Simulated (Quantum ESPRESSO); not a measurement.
Relaxation of cell and atoms, with input and output: Sn2Ir (part 1 of 4)

- system: Sn2Ir (3 atoms in the cell)
- method: Kohn-Sham DFT of a periodic cell, PBEsol, GBRV 1.5 PBEsol, no spin polarisation (Quantum ESPRESSO 7.5)

The structure derives from an entry of the Crystallography Open Database.

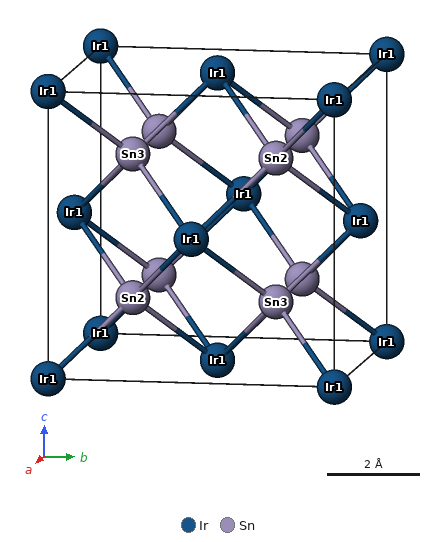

Fig. 1: The input geometry (ball-and-stick view of the cell 4 times as large as that of the calculation, set on its symmetry axes, seen slightly off an axis; atoms are numbered from 1 in the order of the input). An atom can appear more than once, as a periodic image. Near neighbours in the periodic cell (some may lie outside the picture): Ir has 8 Sn at 2.74 Å; Sn has 4 Ir at 2.74 Å.

The input:
```
&CONTROL
  calculation = 'vc-relax'
  prefix = 'pwscf'
  outdir = './tmp'
  pseudo_dir = './pseudo'
  tprnfor = .true.
  tstress = .true.
  disk_io = 'low'
  nstep = 40
  forc_conv_thr = 0.0004
  etot_conv_thr = 1d-05
/
&SYSTEM
  ibrav = 0
  A = 4.48164278
  nat = 3
  ntyp = 2
  ecutwfc = 78
  ecutrho = 626
  nbnd = 30
  occupations = 'smearing'
  smearing = 'fd'
  degauss = 0.00367493
/
&ELECTRONS
  conv_thr = 6d-10
  electron_maxstep = 120
  mixing_beta = 0.5
/
&IONS
  ion_dynamics = 'bfgs'
/
&CELL
  cell_dynamics = 'bfgs'
  press = 0
  press_conv_thr = 0.3
/
ATOMIC_SPECIES
Ir   192.2170 ir_pbesol_v1.2.uspp.F.UPF
Sn   118.7100 sn_pbesol_v1.4.uspp.F.UPF
CELL_PARAMETERS alat
   0.0000000000    0.7071067811    0.7071067811
   0.7071067811    0.0000000000    0.7071067811
   0.7071067811    0.7071067811    0.0000000000
ATOMIC_POSITIONS alat
Ir     0.0000000000    0.0000000000    0.0000000000
Sn     1.0606601716    1.0606601716    1.0606601716
Sn     0.3535533905    0.3535533905    0.3535533905
K_POINTS automatic
7 7 7 0 0 0
```

Machine: 2 threads of Arm Neoverse V1, 24 GiB of memory available, shared host.

Launched with:
```bash
OMP_NUM_THREADS=1 mpirun -n 2 pw.x -nk 2 -in pw.in > pw.out
```

Output:
```
This program is part of the open-source Quantum ESPRESSO suite
     for quantum simulation of materials; please cite
         "P. Giannozzi et al., J. Phys.:Condens. Matter 21 395502 (2009);
         "P. Giannozzi et al., J. Phys.:Condens. Matter 29 465901 (2017);
         "P. Giannozzi et al., J. Chem. Phys. 152 154105 (2020);
          URL
     in publications or presentations arising from this work. More details at

     Message from routine setup:
     using ibrav=0 with symmetry is DISCOURAGED, use correct ibrav instead

     K-points division:     npool     =       2
     Subspace diagonalization in iterative solution of the eigenvalue problem:
     a serial algorithm will be used

     G-vector sticks info
     --------------------
     sticks:   dense  smooth     PW     G-vecs:    dense   smooth      PW
     Sum        3091    1531    439               113443    39957    6183

     Using Slab Decomposition

     bravais-lattice index     =            0
     lattice parameter (alat)  =       8.4691  a.u.
     unit-cell volume          =     429.5298 (a.u.)^3
     number of atoms/cell      =            3
     number of atomic types    =            2
     number of electrons       =        43.00
     number of Kohn-Sham states=           30
     kinetic-energy cutoff     =      78.0000  Ry
     charge density cutoff     =     626.0000  Ry
     scf convergence threshold =      6.0E-10
     mixing beta               =       0.5000
     number of iterations used =            8  plain     mixing
     energy convergence thresh.=      1.0E-05
     force convergence thresh. =      4.0E-04
     press convergence thresh. =      3.0E-01
     Exchange-correlation= SLA  PW   PSX  PSC
                           (   1   4  10   8   0   0   0)
     nstep                     =           40

     celldm(1)=   8.469077  celldm(2)=   0.000000  celldm(3)=   0.000000
     celldm(4)=   0.000000  celldm(5)=   0.000000  celldm(6)=   0.000000

     crystal axes: (cart. coord. in units of alat)
               a(1) = (   0.000000   0.707107   0.707107 )
               a(2) = (   0.707107   0.000000   0.707107 )
               a(3) = (   0.707107   0.707107   0.000000 )

     reciprocal axes: (cart. coord. in units 2 pi/alat)
               b(1) = ( -0.707107  0.707107  0.707107 )
               b(2) = (  0.707107 -0.707107  0.707107 )
               b(3) = (  0.707107  0.707107 -0.707107 )

     PseudoPot. # 1 for Ir read from file:
     ir_pbesol_v1.2.uspp.F.UPF
     Pseudo is Ultrasoft + core correction, Zval = 15.0
     Generated by new atomic code, or converted to UPF format
     Using radial grid of  983 points,  7 beta functions with:
                l(1) =   0
                l(2) =   0
                l(3) =   1
                l(4) =   1
                l(5) =   1
                l(6) =   2
                l(7) =   2
     Q(r) pseudized with  8 coefficients,  rinner =    1.400   1.400   1.400
                                                       1.400   1.400

     PseudoPot. # 2 for Sn read from file:
     sn_pbesol_v1.4.uspp.F.UPF
     Pseudo is Ultrasoft + core correction, Zval = 14.0
     Generated by new atomic code, or converted to UPF format
     Using radial grid of  891 points,  6 beta functions with:
                l(1) =   0
                l(2) =   0
                l(3) =   1
                l(4) =   1
                l(5) =   2
                l(6) =   2
     Q(r) pseudized with  8 coefficients,  rinner =    1.350   1.350   1.350
                                                       1.350   1.350

     atomic species   valence    mass     pseudopotential
     Ir               15.00   192.21700     Ir( 1.00)
     Sn               14.00   118.71000     Sn( 1.00)

     48 Sym. Ops., with inversion, found

   Cartesian axes

     site n.     atom                  positions (alat units)
         1        Ir     tau(   1) = (   0.0000000   0.0000000   0.0000000  )
         2        Sn     tau(   2) = (   1.0606602   1.0606602   1.0606602  )
         3        Sn     tau(   3) = (   0.3535534   0.3535534   0.3535534  )

     number of k points=    20  Fermi-Dirac smearing, width (Ry)=  0.0037
                       cart. coord. in units 2pi/alat
        k(    1) = (   0.0000000   0.0000000   0.0000000), wk =   0.0058309
        k(    2) = (   0.1010153   0.1010153  -0.1010153), wk =   0.0466472
        k(    3) = (   0.2020305   0.2020305  -0.2020305), wk =   0.0466472
        k(    4) = (   0.3030458   0.3030458  -0.3030458), wk =   0.0466472
        k(    5) = (   0.2020305  -0.0000000   0.0000000), wk =   0.0349854
        k(    6) = (   0.3030458   0.1010153  -0.1010153), wk =   0.1399417
        k(    7) = (   0.4040610   0.2020305  -0.2020305), wk =   0.1399417
        k(    8) = (  -0.2020305  -0.4040610   0.4040610), wk =   0.1399417
        k(    9) = (  -0.1010153  -0.3030458   0.3030458), wk =   0.1399417
        k(   10) = (  -0.0000000  -0.2020305   0.2020305), wk =   0.0699708
        k(   11) = (   0.4040610  -0.0000000   0.0000000), wk =   0.0349854
        k(   12) = (   0.5050763   0.1010153  -0.1010153), wk =   0.1399417
        k(   13) = (  -0.1010153  -0.5050763   0.5050763), wk =   0.1399417
        k(   14) = (   0.0000000  -0.4040610   0.4040610), wk =   0.0699708
        k(   15) = (   0.6060915   0.0000000  -0.0000000), wk =   0.0349854
        k(   16) = (  -0.0000000  -0.6060915   0.6060915), wk =   0.0699708
        k(   17) = (   0.4040610   0.2020305  -0.0000000), wk =   0.1399417
        k(   18) = (  -0.2020305  -0.4040610   0.6060915), wk =   0.2798834
        k(   19) = (  -0.1010153  -0.5050763   0.7071068), wk =   0.1399417
        k(   20) = (  -0.0000000  -0.4040610   0.6060915), wk =   0.1399417

     Dense  grid:   113443 G-vectors     FFT dimensions: (  72,  72,  72)

     Smooth grid:    39957 G-vectors     FFT dimensions: (  48,  48,  48)

     Initial potential from superposition of free atoms

     starting charge      40.4999, renormalised to      43.0000

     negative rho (up, down):  3.827E-01 0.000E+00
     Starting wfcs are   30 randomized atomic wfcs

     Self-consistent Calculation

     iteration #  1     ecut=    78.00 Ry     beta= 0.50
     Davidson diagonalization with overlap
     ethr =  1.00E-02,  avg # of iterations =  5.8

     negative rho (up, down):  3.086E-01 0.000E+00

     total energy              =    -498.06939979 Ry
     estimated scf accuracy    <       4.42136492 Ry

     iteration #  2     ecut=    78.00 Ry     beta= 0.50
     Davidson diagonalization with overlap
     ethr =  1.00E-02,  avg # of iterations =  2.0

     negative rho (up, down):  3.325E-01 0.000E+00

     total energy              =    -499.03539406 Ry
     estimated scf accuracy    <       2.90619276 Ry

     iteration #  3     ecut=    78.00 Ry     beta= 0.50
     Davidson diagonalization with overlap
     ethr =  6.76E-03,  avg # of iterations =  2.0

     negative rho (up, down):  3.233E-01 0.000E+00

     total energy              =    -499.55838674 Ry
     estimated scf accuracy    <       0.04548648 Ry

     iteration #  4     ecut=    78.00 Ry     beta= 0.50
     Davidson diagonalization with overlap
     ethr =  1.06E-04,  avg # of iterations =  4.0

     negative rho (up, down):  3.196E-01 0.000E+00

     total energy              =    -499.57161743 Ry
     estimated scf accuracy    <       0.00378701 Ry

     iteration #  5     ecut=    78.00 Ry     beta= 0.50
     Davidson diagonalization with overlap
     ethr =  8.81E-06,  avg # of iterations =  4.5

     negative rho (up, down):  3.198E-01 0.000E+00

     total energy              =    -499.57307741 Ry
     estimated scf accuracy    <       0.00010027 Ry

     iteration #  6     ecut=    78.00 Ry     beta= 0.50
     Davidson diagonalization with overlap
     ethr =  2.33E-07,  avg # of iterations =  6.0

     negative rho (up, down):  3.200E-01 0.000E+00

     total energy              =    -499.57313299 Ry
     estimated scf accuracy    <       0.00002347 Ry

     iteration #  7     ecut=    78.00 Ry     beta= 0.50
     Davidson diagonalization with overlap
     ethr =  5.46E-08,  avg # of iterations =  2.1

     negative rho (up, down):  3.200E-01 0.000E+00

     total energy              =    -499.57313832 Ry
     estimated scf accuracy    <       0.00000944 Ry

     iteration #  8     ecut=    78.00 Ry     beta= 0.50
     Davidson diagonalization with overlap
     ethr =  2.20E-08,  avg # of iterations =  2.0

     negative rho (up, down):  3.200E-01 0.000E+00

     total energy              =    -499.57314058 Ry
     estimated scf accuracy    <       0.00000053 Ry

     iteration #  9     ecut=    78.00 Ry     beta= 0.50
     Davidson diagonalization with overlap
     ethr =  1.24E-09,  avg # of iterations =  4.5

     negative rho (up, down):  3.200E-01 0.000E+00

     total energy              =    -499.57314078 Ry
     estimated scf accuracy    <       0.00000004 Ry

     iteration # 10     ecut=    78.00 Ry     beta= 0.50
     Davidson diagonalization with overlap
     ethr =  9.12E-11,  avg # of iterations =  4.0

     negative rho (up, down):  3.200E-01 0.000E+00

     total energy              =    -499.57314079 Ry
     estimated scf accuracy    <          9.1E-10 Ry

     iteration # 11     ecut=    78.00 Ry     beta= 0.50
     Davidson diagonalization with overlap
     ethr =  2.12E-12,  avg # of iterations =  5.4

     negative rho (up, down):  3.200E-01 0.000E+00

     End of self-consistent calculation

          k = 0.0000 0.0000 0.0000 (  5029 PWs)   bands (ev):

   -33.9749 -33.9749 -33.9749  -7.0122  -7.0122  -6.8924  -6.8924  -6.8924
    -6.7321  -6.7321  -6.7321  -6.5974  -6.5974   2.9009  10.0603  10.0603
    10.0603  12.2432  12.3264  12.3264  18.1046  18.1046  18.1046  18.4029
    18.4029  18.4029  19.0458  19.0458  19.0458  20.3121

          k = 0.1010 0.1010-0.1010 (  4984 PWs)   bands (ev):

   -33.9751 -33.9749 -33.9749  -6.9920  -6.9920  -6.8904  -6.8842  -6.8842
    -6.7395  -6.7395  -6.7367  -6.6186  -6.6186   3.1533   9.2091  10.1867
    10.1867  12.2381  12.2381  13.1936  15.6029  16.9821  16.9821  18.1845
    18.6252  18.6252  19.6384  19.9731  19.9731  22.5476

          k = 0.2020 0.2020-0.2020 (  4982 PWs)   bands (ev):

   -33.9757 -33.9749 -33.9749  -6.9354  -6.9354  -6.8771  -6.8615  -6.8615
    -6.7607  -6.7607  -6.7568  -6.6776  -6.6776   3.8817   7.9093  10.4681
    10.4681  12.1541  12.1541  12.9933  14.9331  15.6403  15.6403  17.4521
    18.6368  18.6368  20.4279  21.5141  21.5141  25.8774

          k = 0.3030 0.3030-0.3030 (  5012 PWs)   bands (ev):

   -33.9762 -33.9750 -33.9750  -6.8537  -6.8537  -6.8461  -6.8295  -6.8295
    -6.7936  -6.7916  -6.7916  -6.7612  -6.7612   4.9360   6.6344  10.6500
    10.6500  11.7547  12.3357  12.3357  14.6022  14.6022  15.6704  17.1131
    18.6369  18.6369  22.2024  23.0484  23.0484  24.9624

          k = 0.2020-0.0000 0.0000 (  4957 PWs)   bands (ev):

   -33.9751 -33.9749 -33.9749  -7.0081  -6.9649  -6.8999  -6.8774  -6.8774
    -6.7450  -6.7450  -6.7297  -6.6503  -6.5983   3.2392   9.1526  10.1619
    10.1619  11.9981  12.3572  13.4666  15.8877  16.0040  16.0040  18.2876
    18.7663  19.1568  19.1568  21.1136  21.1136  22.2365

          k = 0.3030 0.1010-0.1010 (  4959 PWs)   bands (ev):

   -33.9756 -33.9750 -33.9750  -6.9850  -6.9067  -6.8991  -6.8580  -6.8575
    -6.7643  -6.7631  -6.7355  -6.7125  -6.6205   3.8161   8.2496  10.3653
    10.3983  11.6520  12.3605  13.4288  14.5517  14.9399  15.6141  18.3355
    18.9791  19.2526  19.4303  22.0120  22.4586  25.0044

          k = 0.4041 0.2020-0.2020 (  4996 PWs)   bands (ev):

   -33.9760 -33.9751 -33.9750  -6.9283  -6.8793  -6.8289  -6.8288  -6.8267
    -6.8000  -6.7914  -6.7904  -6.7555  -6.6807   4.7971   7.1144  10.4943
    10.6341  11.3954  12.1284  12.4182  14.1416  14.2700  15.8591  18.3795
    19.1637  19.2794  20.0039  23.6507  23.7166  25.0835

          k =-0.2020-0.4041 0.4041 (  5005 PWs)   bands (ev):

   -33.9762 -33.9752 -33.9750  -6.8749  -6.8486  -6.8470  -6.8349  -6.8249
    -6.7943  -6.7928  -6.7867  -6.7655  -6.7429   5.4574   6.4235  10.3177
    10.8249  11.1919  12.1687  12.4028  13.6408  14.3006  16.1422  17.8511
    18.9756  19.5551  21.8315  22.7269  23.2074  25.7496

          k =-0.1010-0.3030 0.3030 (  4994 PWs)   bands (ev):

   -33.9759 -33.9752 -33.9750  -6.9415  -6.8758  -6.8582  -6.8543  -6.8292
    -6.7955  -6.7699  -6.7577  -6.7553  -6.6707   4.4309   7.4758  10.2041
    10.8147  11.8095  12.1049  12.4088  13.8341  15.3854  16.1515  17.2639
    18.7060  19.8757  20.4128  21.4948  24.1304  24.5386

          k =-0.0000-0.2020 0.2020 (  4978 PWs)   bands (ev):

   -33.9754 -33.9750 -33.9749  -6.9832  -6.9386  -6.8904  -6.8760  -6.8619
    -6.7607  -6.7474  -6.7400  -6.6762  -6.6259   3.5676   8.5020  10.1578
    10.4661  11.9606  12.2946  13.9327  14.0121  15.7788  16.6795  17.5434
    18.5206  19.5775  19.6068  20.0765  22.5165  24.1028

          k = 0.4041-0.0000 0.0000 (  4993 PWs)   bands (ev):

   -33.9758 -33.9751 -33.9751  -6.9989  -6.9173  -6.8582  -6.8439  -6.8439
    -6.7742  -6.7742  -6.7698  -6.7233  -6.6006   4.2384   8.1225  10.5148
    10.5148  10.7782  12.4286  13.3730  13.9938  13.9938  14.9979  17.8312
    20.1468  20.4902  20.4902  23.7841  23.7841  23.9333

          k = 0.5051 0.1010-0.1010 (  5013 PWs)   bands (ev):

   -33.9761 -33.9752 -33.9751  -6.9765  -6.9141  -6.8313  -6.8240  -6.8226
    -6.7991  -6.7959  -6.7925  -6.7298  -6.6230   5.0897   7.5394   9.8225
    10.7737  10.8222  12.2194  12.4302  13.2836  13.5559  15.7867  18.2256
    20.3417  20.6918  21.0780  24.4824  24.8883  24.9415

          k =-0.1010-0.5051 0.5051 (  5014 PWs)   bands (ev):

   -33.9761 -33.9755 -33.9751  -6.9225  -6.8886  -6.8840  -6.8284  -6.8165
    -6.8002  -6.7961  -6.7531  -6.7398  -6.6831   6.0968   6.6666   9.2691
    10.5975  11.1287  11.9898  12.2621  13.1593  13.5181  16.3539  19.4207
    19.6210  20.0508  21.6889  22.9328  24.0663  26.0694

          k = 0.0000-0.4041 0.4041 (  4984 PWs)   bands (ev):

   -33.9758 -33.9756 -33.9750  -6.9243  -6.8624  -6.8461  -6.8393  -6.8381
    -6.7909  -6.7802  -6.7692  -6.7675  -6.6936   5.3871   7.0273   9.6096
    10.9237  11.3226  11.4713  12.7166  12.9037  14.4287  16.6949  18.0036
    19.3051  20.4598  21.9192  22.3325  22.5056  25.3207

          k = 0.6061 0.0000-0.0000 (  4980 PWs)   bands (ev):

   -33.9763 -33.9752 -33.9752  -6.9916  -6.9308  -6.8632  -6.8165  -6.8165
    -6.7979  -6.7979  -6.7722  -6.7193  -6.6023   5.7490   7.5854   8.6543
    11.2004  11.2004  12.3963  12.4248  12.4248  12.4881  15.6901  17.7996
    22.2321  22.2321  22.3350  23.9544  24.9476  25.9403

          k =-0.0000-0.6061 0.6061 (  4996 PWs)   bands (ev):

   -33.9763 -33.9753 -33.9752  -6.9726  -6.9207  -6.8826  -6.8106  -6.8080
    -6.8065  -6.8065  -6.7510  -6.7277  -6.6240   6.3207   7.2730   8.2493
    10.8991  11.4563  11.9029  12.0720  12.7924  12.7933  16.0340  18.2131
    21.3966  21.4745  23.1196  23.6646  25.2529  25.4381

          k = 0.4041 0.2020-0.0000 (  5003 PWs)   bands (ev):

   -33.9759 -33.9752 -33.9750  -6.9675  -6.8981  -6.8442  -6.8387  -6.8273
    -6.7951  -6.7859  -6.7738  -6.7389  -6.6382   4.5338   7.6796  10.1809
    10.8598  11.0451  12.2793  12.4833  13.5320  14.7063  16.0440  18.0558
    19.1708  19.5603  20.9511  22.5129  24.0871  24.8825

          k =-0.2020-0.4041 0.6061 (  5002 PWs)   bands (ev):

   -33.9760 -33.9755 -33.9751  -6.9237  -6.8765  -6.8594  -6.8346  -6.8217
    -6.7958  -6.7930  -6.7607  -6.7585  -6.6881   5.5817   6.8689   9.9962
    10.2172  11.2130  11.9439  12.4444  13.0716  14.0531  16.8034  17.9270
    19.9392  20.1368  21.2621  22.4219  24.2381  25.9651

          k =-0.1010-0.5051 0.7071 (  4998 PWs)   bands (ev):

   -33.9761 -33.9754 -33.9752  -6.9599  -6.9081  -6.8758  -6.8225  -6.8141
    -6.8012  -6.7982  -6.7534  -6.7361  -6.6415   5.9683   7.2295   8.9227
    10.2798  11.4522  11.9596  12.4005  12.5085  13.4857  16.3901  18.5355
    19.6876  21.4824  22.6983  23.0867  25.0035  25.9414

          k =-0.0000-0.4041 0.6061 (  5013 PWs)   bands (ev):

   -33.9759 -33.9757 -33.9752  -6.9190  -6.9078  -6.8811  -6.8498  -6.8106
    -6.8040  -6.7796  -6.7560  -6.7133  -6.6915   6.5692   6.6574   8.9261
     9.8791  11.7420  11.7578  12.2713  12.6424  13.6611  17.1029  18.4848
    19.8238  20.9813  21.2012  23.3354  25.2378  25.6681

     the Fermi energy is    14.4591 ev

!    total energy              =    -499.57314080 Ry
     estimated scf accuracy    <          4.8E-11 Ry
     smearing contrib. (-TS)   =      -0.00061715 Ry
     internal energy E=F+TS    =    -499.57252364 Ry

     The total energy is F=E-TS. E is the sum of the following terms:
     one-electron contribution =    -138.64555938 Ry
     hartree contribution      =     102.73727672 Ry
     xc contribution           =    -135.56590362 Ry
     ewald contribution        =    -328.09833736 Ry

     convergence has been achieved in  11 iterations

     negative rho (up, down):  3.200E-01 0.000E+00

     Forces acting on atoms (cartesian axes, Ry/au):

     atom    1 type  1   force =     0.00000000    0.00000000    0.00000000
     atom    2 type  2   force =     0.00000000   -0.00000000    0.00000000
     atom    3 type  2   force =     0.00000000    0.00000000    0.00000000

     Total force =     0.000000     Total SCF correction =     0.000000

     Computing stress (Cartesian axis) and pressure

     negative rho (up, down):  3.200E-01 0.000E+00
          total   stress  (Ry/bohr**3)                   (kbar)     P=       -2.83
  -0.00001926   0.00000000   0.00000000           -2.83        0.00        0.00
   0.00000000  -0.00001926   0.00000000            0.00       -2.83        0.00
   0.00000000   0.00000000  -0.00001926            0.00        0.00       -2.83

     BFGS Geometry Optimization
     Energy error            =      1.2E-05 Ry
     Gradient error          =      1.5E-25 Ry/Bohr
     Cell gradient error     =      2.8E+00 kbar

     number of scf cycles    =   1
     number of bfgs steps    =   0

     enthalpy           new  =    -499.5731407962 Ry

     new trust radius        =       0.0019953291 bohr
     new conv_thr            =       0.0000000006 Ry

     new unit-cell volume =    428.90981 a.u.^3 (    63.55788 Ang^3 )
     density =     11.22487 g/cm^3
```

The PBEsol cell relaxation behind this (3 atoms in its input) needed 2.8 min of wall time on 2 MPI ranks of Arm Neoverse V1. The machine was shared with other jobs, which can slow a run.
